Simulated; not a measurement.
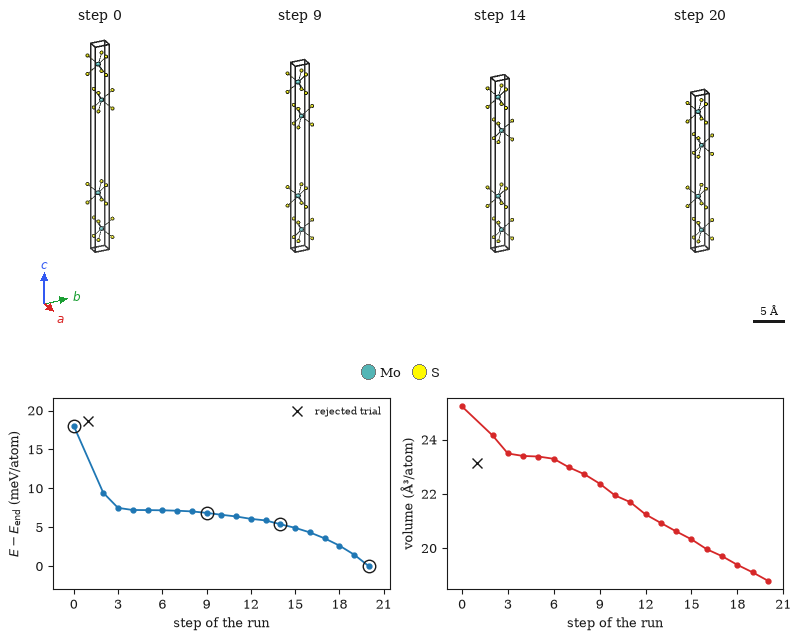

Frames of a relaxation of solid MoS₂ (built on the database structure type), marked on the history of the run. Style: ball-and-stick. Shown: the cell of the calculation, slightly off an axis.

Theory: DFT, PBE-D3(BJ), plane waves, PAW. (plane-wave cutoff 420 eV; k-point mesh 12 × 12 × 2; occupations fermi dirac; smearing width 0.02 eV; no spin polarisation; cell and atoms relaxed; force threshold 0.005 eV/Å)

Question: Describe the path.

Answer: The run was cut off at its time limit before the relaxation converged, so the last structure is only a point on the way. Over 19 accepted moves (20 points after the start) the energy falls by 18.0 meV per atom. The largest force component goes from 0.17 to 0.042 eV/Å. Pressure: −1.31 GPa at the start and 0.01 GPa at the end. The line search rejected the trial step at point 1 of the run, counted from 0. The largest moves relative to the cell, 2.07 Å, are those of S atoms. By element the largest moves are S 2.07 Å, Mo 1.69 Å. The volume changes by −25.5 %, with a = b 3.184 → 3.151 Å (−1.0 %), c 34.479 → 26.238 Å (−23.9 %). Some distances before and after: Mo–S 2.406 → 2.400 Å. The space group stays P-3m1 (No. 164). Cost: 3.5 min on 8 threads of Arm Neoverse N1 (shared host), peak memory 1.5 GiB. From step 0 to 9: S atoms move most (0.53 Å), volume −11.3 %, energy −11.2 meV per atom. From step 9 to 14: S atoms move most (0.81 Å), volume −7.9 %, energy −1.5 meV per atom. From step 14 to 20: S atoms move most (0.89 Å), volume −8.8 %, energy −5.4 meV per atom.

```
step  E − E(0), meV/atom  largest force component, eV/Å  pressure, GPa  volume, Å³/atom      note
   0                0.00                         0.1681          -1.31           25.222          
   1                0.61                         0.3614           1.01           23.154  rejected
   2               -8.60                         0.0312          -0.46           24.154          
   3              -10.55                         0.1507           0.40           23.490          
   4              -10.82                         0.0149          -0.05           23.399          
   5              -10.83                         0.0014           0.00           23.378          
   6              -10.86                         0.0222           0.07           23.294          
   7              -10.91                         0.0648           0.24           22.977          
   8              -11.00                         0.0872           0.30           22.726          
   9              -11.19                         0.0765           0.21           22.379          
  10              -11.43                         0.0531           0.26           21.946          
  11              -11.65                         0.0234          -0.12           21.697          
  12              -11.96                         0.0136           0.09           21.246          
  13              -12.16                         0.0825           0.36           20.931          
  14              -12.65                         0.0251          -0.08           20.620          
  15              -13.11                         0.0532          -0.12           20.327          
  16              -13.70                         0.0670           0.27           19.963          
  17              -14.46                         0.0173          -0.07           19.707          
  18              -15.39                         0.0347           0.05           19.388          
  19              -16.56                         0.0265          -0.04           19.112          
  20              -18.04                         0.0425           0.01           18.802
```
